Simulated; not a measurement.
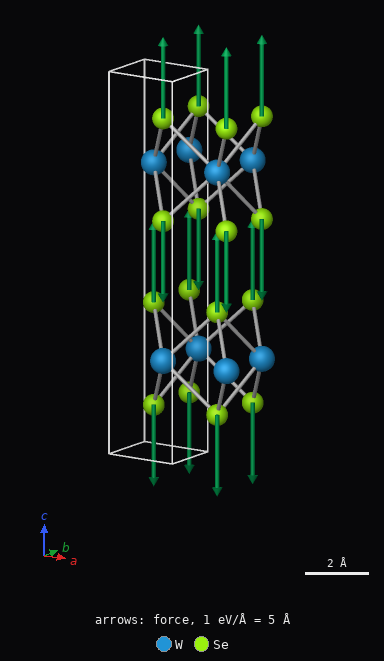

Starting geometry of crystalline WSe₂ (set up in P6_3/mmc) with the computed forces as green arrows. A ball-and-stick model of the cell of the calculation, repeated 2 × 2 × 1 with one cell outlined, seen slightly off an axis.

Case: volume × 0.94, shape and atoms relaxed.

Computed with an electronic-structure code, DFT PBE+D3(BJ), scalar-relativistic, plane waves, PAW.

The input:
```yaml
crystal:
  lattice:
    - [3.2267219998, 0.0, 0.0]
    - [-1.6133609999, 2.7944232227, 0.0]
    - [0.0, 0.0, 12.4218361386]
  atoms:
    - { symbol: W, position: [0.6666666667, 0.3333333333, 0.2500108211] }
    - { symbol: W, position: [0.3333333333, 0.6666666667, 0.7499891789] }
    - { symbol: Se, position: [0.3333333333, 0.6666666667, 0.3843686753] }
    - { symbol: Se, position: [0.6666666667, 0.3333333333, 0.8843472903] }
    - { symbol: Se, position: [0.3333333333, 0.6666666667, 0.1156527097] }
    - { symbol: Se, position: [0.6666666667, 0.3333333333, 0.6156313247] }
basis:
  ecutwfc: 420
kpoints:
  mp_grid: { grid: [9, 9, 2] }
hamiltonian:
  xc: pbe
  dispersion: d3bj
scf:
  occupations: { method: gaussian, width: 0.02 }
output:
  forces: true
  stress: true
  eigenvalues: true
relax:
  adjacent_minimum: "off"
  f_tol: 0.01
  max_steps: 30
  cell: { stress_tol: 0.1, fix: [volume] }
```

Command:
```bash
dft run input.yaml --threads 1 --pin off --max-ram 2560MiB --backend cpu --events-out ev --progress --plain --runs-dir out
```

Question: Is this structure relaxed? If not, where do the atoms go?

Answer: It isn't relaxed: the largest force vector, on Se atoms, is 0.53 eV/Å. The atoms end up moving mostly along the starting forces (cosine between the two patterns 1.00). Over 2 accepted moves (5 points after the start) the energy falls by 5.2 meV per atom. The largest force component goes from 0.53 to 0.0024 eV/Å. The pressure goes from 6.88 to 4.06 GPa. The line search rejected the trial steps at points 1, 3 of the run, counted from 0. The SCF was repeated once at an unchanged geometry on a basis and grid sized afresh for the cell, which shifted the energy by less than 0.05 meV per atom at most. The largest moves relative to the cell, 0.032 Å, are those of Se3, Se4, Se5 and Se6. Se6 goes along −c. W stays in place. The drawn cell changes at constant volume: a = b 3.227 → 3.238 Å (+0.3 %), c 12.422 → 12.339 Å (−0.7 %). Some distances before and after: W1–Se3 2.501 → 2.520 Å, W1–W1 3.227 → 3.238 Å. The space group stays P6_3/mmc (No. 194).

Run time: the PBE+D3(BJ) fixed-volume relaxation behind this (6 atoms in its input) took 51 s (wall time) on one thread of Arm Neoverse V2. The host was shared with other jobs. The program was a development build.
